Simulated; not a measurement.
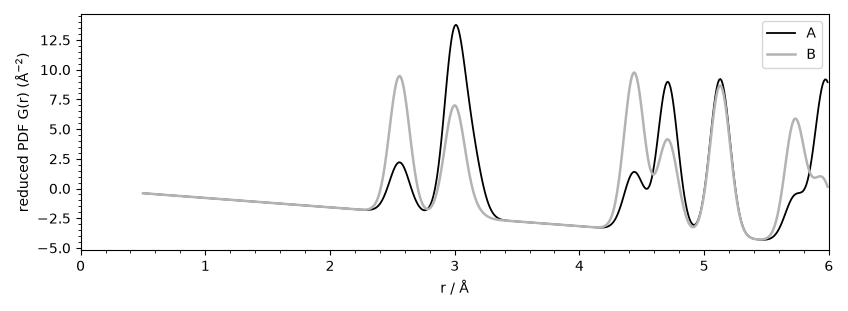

Two calculated pair distribution functions of the same structure of CeNi₂, one with X-ray weights (atomic numbers) and one with neutron weights (tabulated coherent scattering lengths, natural isotope mix where the element has one), both with peak width σ = 0.08 Å. Basis of the simulation: the input geometry of an electronic-structure calculation (not necessarily at equilibrium).

```xyz
24
Lattice="7.2480 0.0000 0.0000 0.0000 7.2480 0.0000 0.0000 0.0000 7.2480" Properties=species:S:1:pos:R:3 pbc="T T T"
Ce    3.6240    0.0000    3.6240
Ce    1.8120    1.8120    1.8120
Ni    0.9060    4.5300    0.9060
Ni    0.9060    6.3420    2.7180
Ni    2.7180    6.3420    0.9060
Ni    2.7180    4.5300    2.7180
Ce    3.6240    3.6240    0.0000
Ce    1.8120    5.4360    5.4360
Ni    0.9060    0.9060    4.5300
Ni    0.9060    2.7180    6.3420
Ni    2.7180    2.7180    4.5300
Ni    2.7180    0.9060    6.3420
Ce    0.0000    0.0000    0.0000
Ce    5.4360    1.8120    5.4360
Ni    4.5300    4.5300    4.5300
Ni    4.5300    6.3420    6.3420
Ni    6.3420    6.3420    4.5300
Ni    6.3420    4.5300    6.3420
Ce    0.0000    3.6240    3.6240
Ce    5.4360    5.4360    1.8120
Ni    4.5300    0.9060    0.9060
Ni    4.5300    2.7180    2.7180
Ni    6.3420    2.7180    0.9060
Ni    6.3420    0.9060    2.7180
```

**Which curve is the neutron PDF?**

Curve B is the neutron PDF and A the X-ray PDF. The weight that changes most is that of Ni–Ni (first at 2.56 Å): 0.24 for X-rays, 0.66 for neutrons.

**Give the weight with which each partial g(r) enters the total (Faber–Ziman weights, summing to 1).**

```csv
pair,X-ray,neutron
Ce–Ce,0.26,0.04
Ce–Ni,0.50,0.31
Ni–Ni,0.24,0.66
```

Scattering lengths used: Ce 4.84 fm, Ni 10.30 fm.

The run behind this (6 atoms in its input) needed 24 s on 2 threads (processor not recorded). The program was a development build.
